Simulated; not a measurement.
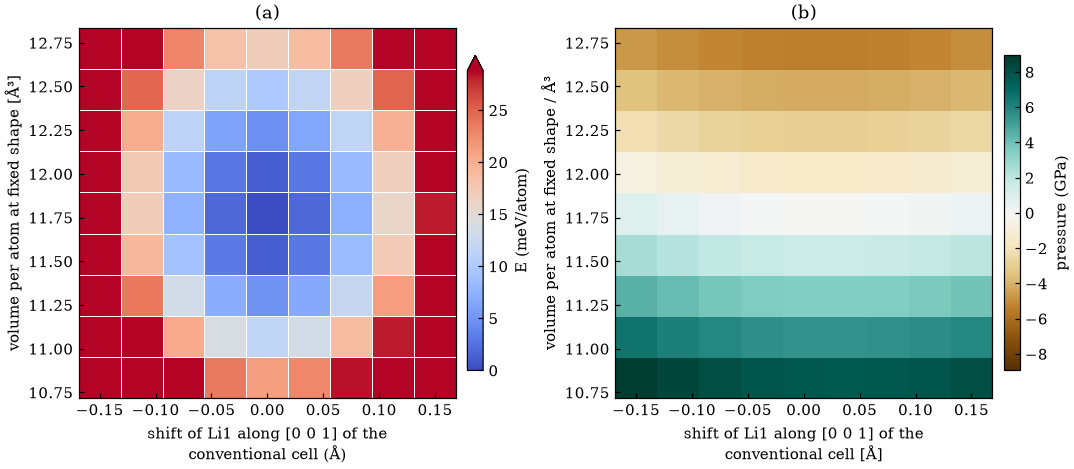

LiC (Immm, No. 71; 4 atoms in the cell). The energy is mapped over a free internal coordinate and the cell. The first coordinate is: shift of Li1 along [0 0 1] of the conventional cell, Cartesian (0 0 1), its symmetry partners moved as symmetry demands (measured in the relaxed cell); the second: volume per atom at fixed shape. Nothing is relaxed (all other coordinates fixed). The grid has 9 × 9 points. Points are written as (first, second). Energies are in meV/atom, from the lowest grid point. The calculation used DFT PBE, scalar-relativistic, plane waves, PAW. Settings: cutoff 520 eV, k-mesh 8×8×8, gaussian smearing 0.05 eV, no spin polarisation.

Panel (a) is the energy; panel (b) is the computed pressure, in GPa.

The picture shows one coloured cell a grid point, one colour for all values above the top of the scale.

> How does the pressure vary over the map, and what is it at the lowest grid point?

It runs from −5.4 GPa at (0.000 Å, 12.719 Å³) to 8.9 GPa at (−0.150 Å, 10.835 Å³). At the lowest grid point, (0.000 Å, 11.777 Å³), it is 0.0 GPa. The pressure is minus the slope of the energy with volume, so it vanishes at the true minimum, which need not be a grid point.

Run time: the run behind this (4 atoms in its input) took 5.4 min on one thread of Arm Neoverse V1. Command: `dft run input.yaml --threads 1 --pin off --max-ram 2048MiB --backend cpu --events-out ev --progress --plain --runs-dir out`. The host was shared with other jobs. The program was a development build.
